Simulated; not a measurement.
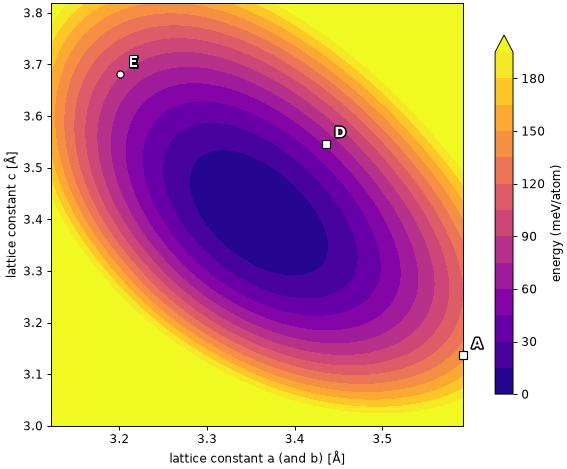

HfS (P-6m2, No. 187; 2 atoms in the cell). The energy is mapped over the lattice constants a and c of the conventional cell. Coordinates scanned: (1) lattice constant a (and b); (2) lattice constant c. Nothing is relaxed (symmetry fixes all fractional coordinates). Grid: 7 × 7 points. Energies are in meV/atom, from the lowest grid point. Method: DFT PBEsol, scalar-relativistic, plane waves, PAW. Settings: cutoff 420 eV, k-mesh 15×15×14 in the order of the run's cell vectors, gaussian smearing 0.15 eV, no spin polarisation.

In the figure: filled contours, one colour for all values above the top of the scale, lettered points. Between grid points the surface is interpolated.

**Rank the lettered points by energy, lowest first.**

D (62 meV/atom), E (91 meV/atom), A (144 meV/atom).

**What kind of point is each of D, E: minimum, saddle, maximum or slope?**

D: on a slope; E: on a slope. (In these two coordinates alone; a stationary point may lie a little off the grid point.)

PAW datasets: the set soft_1.

A run of the calculation behind this (2 atoms in its input) needed 11 min of wall time on one thread of Arm Neoverse V2. Launch command: `dft run input.yaml --threads 1 --pin off --max-ram 2048MiB --backend cpu --events-out ev --progress --plain --runs-dir out`. The host was shared, and the program was a development build.
